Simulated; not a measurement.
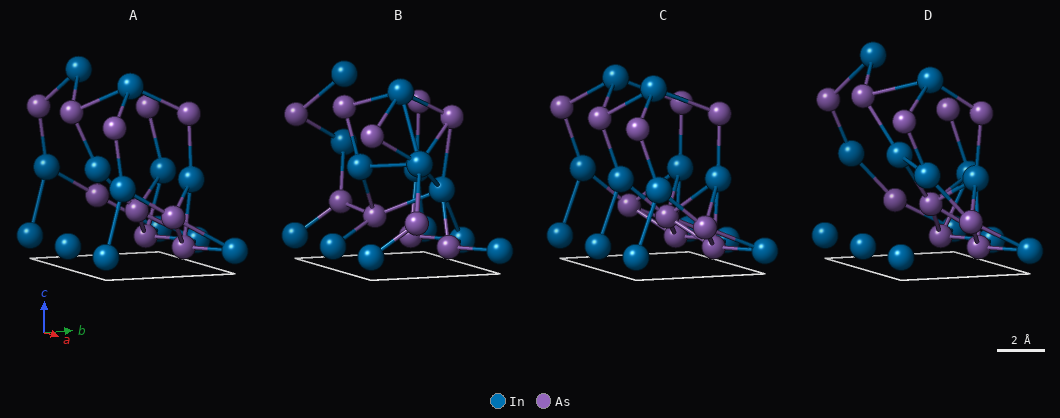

First-principles dynamics of a slab of InAs(110) (16 atoms in the cell), 900 fs long. It starts from the last geometry of an earlier run, with fresh velocities. 4 frames in shuffled order; frame C is the first. The picture is a ball-and-stick view of the simulation cell, with the vacuum cut short, seen slightly off an axis. Atoms are followed out of the cell. Bonds to atoms that aren't drawn are left out.

Computed with DFT PBE, scalar-relativistic, plane waves, PAW. Set-up: plane-wave cutoff 420 eV; k-point mesh 2 × 2 × 1; Fermi-Dirac smearing 0.05 eV; low-accuracy preset; 4 atoms held fixed; constant energy (NVE); velocities drawn for 750 K; time step 3 fs.

### Put the frames in order of time.

C, A, D, B, at 0 fs, 126 fs, 291 fs, 900 fs; the root-mean-square distance from the start grows as 0.00, 0.39, 0.78, 1.16 Å. Root-mean-square distances from the starting positions over the second half, with the common drift of all atoms taken out: In 1.39 Å, As 0.95 Å. Against the typical shortest distance between atoms in the first frame, about 2.7 Å these are large excursions, but over 900 fs one can't yet tell strong vibration from the start of diffusion. 1 of the 12 free atoms end more than three quarters of that spacing from the start. Bond changes: one As–As bond forms at about 510 fs; one As–As bond breaks at about 765 fs.

Limits of the set-up: the k-point mesh may be coarse for a cell with partly filled bands; the program's low-accuracy preset was used.

Cost: 8.9 min on 4 threads of AMD EPYC 9R45 96-Core Processor (Zen 5) (shared host), peak memory 2.9 GiB.

PAW datasets: the set soft_1.
